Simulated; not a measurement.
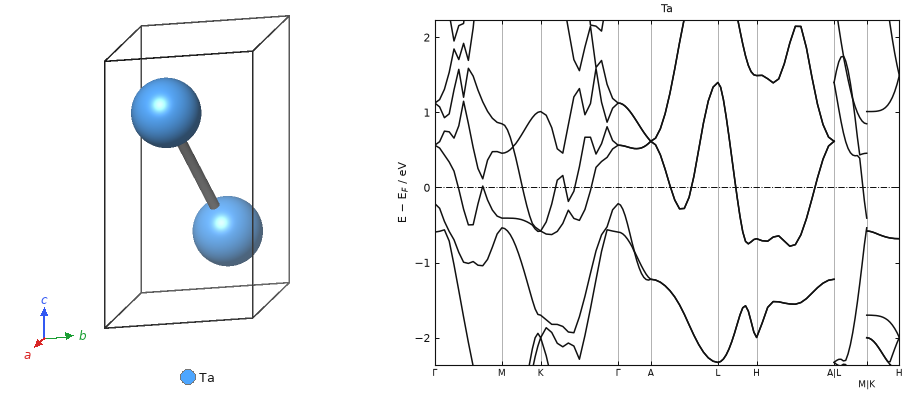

Band structure, beside the structure. Energies are counted from the Fermi level.

System: hcp Ta, space group P6_3/mmc, 2 atoms in the cell.

```
Ta
1.0
     2.90037    0.00000    0.00000
    -1.45019    2.51180    0.00000
     0.00000    0.00000    5.16627
Ta
2
Direct
  0.33333 0.66667 0.25000
  0.66667 0.33333 0.75000
```

Level of theory: RPBE, built-in PAW, no spin polarisation, no spin-orbit coupling, 6×6×3 k mesh, 420 eV cutoff, Fermi-Dirac smearing of 0.05 eV.

### Does this material conduct, going by its bands?

A metal: bands cross the Fermi level along this path.

### Which levels at H lie nearest to the Fermi level?

At H the nearest levels lie 0.68 eV below and 1.49 eV above the Fermi level.

The k mesh is coarse (spacing up to 0.42 Å⁻¹), so the values aren't converged. Spin-orbit coupling is left out, which matters for Ta. The PAW data sets were made with another functional. This isn't the form of Ta at room conditions, which is bcc. Bands are joined in order of energy, so crossings between the computed points show as kinks or gaps.

The RPBE band structure behind this (2 atoms in its input) took 1.4 s of wall time on 2 threads of Arm Neoverse V1, with a peak memory of 0.3 GiB. Launch command: `dft run input.yaml --threads 2 --pin off --max-ram 5632MiB --backend cpu --events-out ev --progress --plain --runs-dir out`. The host was shared, so the time is rough. The program was a development build.
